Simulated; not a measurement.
Convergence test: the plane-wave cutoff (density cutoff scaled with it) is varied and all else is held.
The run: AlCu$_{3}$ (Fm-3m, 4 atoms in the cell), by DFT PBEsol, scalar-relativistic, plane waves, PAW; 12×12×12 k-mesh, Fermi–Dirac smearing of 0.15 eV.
ΔE is the free energy less its value at the largest setting, 500 eV.
Dashed lines or grey bands mark the tolerance: 1 meV/atom.
Values: 100 eV, 300 eV, 420 eV and 500 eV.

How do the results converge (to 1 meV/atom)?

Answer. The free energy at the last setting but one, 420 eV, is still more than 1 meV/atom from the largest setting's value, so the scan doesn't show it converged. It is off by 410000 meV/atom at 100 eV, 230 meV/atom at 300 eV and 1.8 meV/atom at 420 eV (always above it). The smaller bases give higher energies, which fall towards the limit as the basis grows.

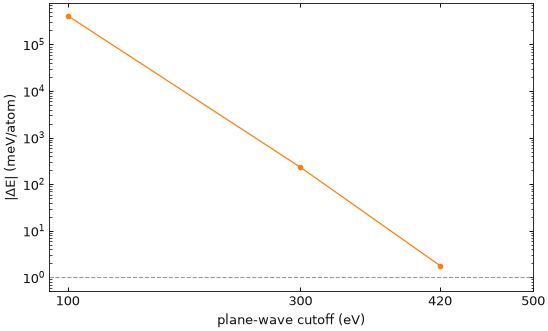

Time and hardware: 4 timed runs behind this (PBEsol phonon) took 20 s to 2 min of wall time each, on one thread of Intel Xeon 6975P-C (Granite Rapids). The hosts were shared with other jobs. The program was a development build.
